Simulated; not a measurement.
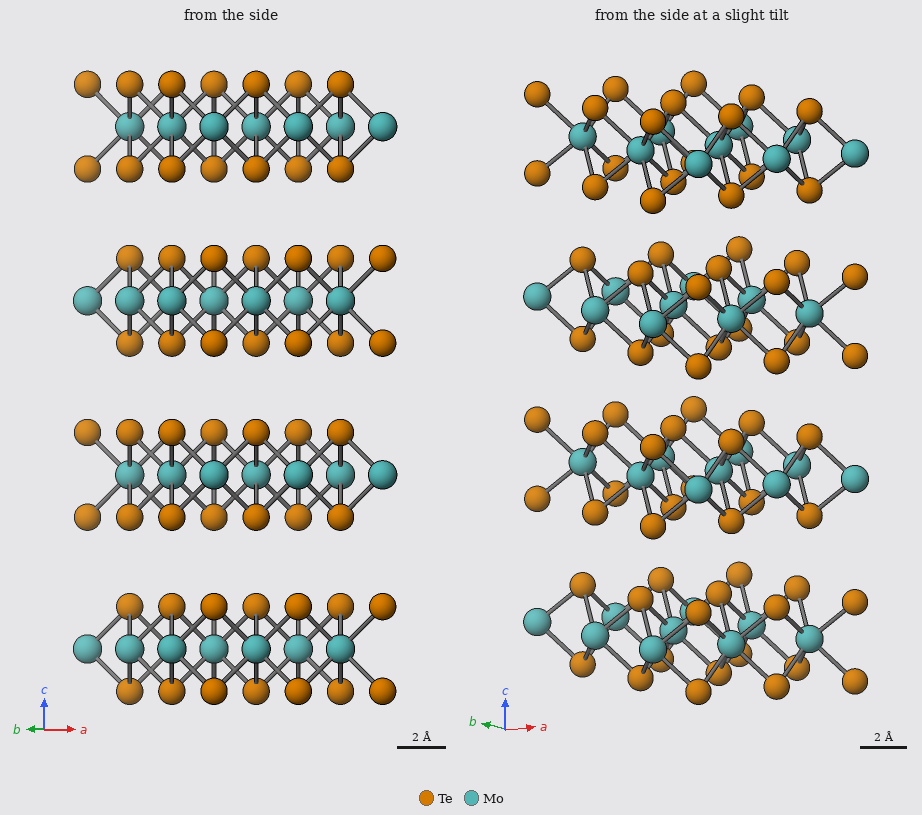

A ball-and-stick picture of a periodic slab, seen from the side and from the side at a slight tilt. The surface normal points up in side views; the vacuum is left out. 3×3 cells are drawn in the plane, with atoms at the edges repeated.

The cell holds 8 Te, 4 Mo.

Q: Which elements lie outermost on each side?

A: The top face ends in Te, the bottom face in Te. The two faces are alike.

Q: How thick is it?

A: About 26 Å from the lowest to the highest atom.

Q: Name the atomic layers in order from the top face down.

A: Twelve planes: Te / Mo / Te / Te / Mo / Te / Te / Mo / Te / Te / Mo / Te.

The structure comes from a structure listed in the Materials Project. The geometry was optimised with DFT r2SCAN, scalar-relativistic, plane waves, PAW.

A run of the r2SCAN cell relaxation behind this (12 atoms in its input) needed 9.7 min of wall time on 2 threads of Intel Xeon at 2.5 GHz (Skylake/Cascade Lake), with a peak memory of 2.2 GiB. The host was shared with other jobs. The program was a development build.
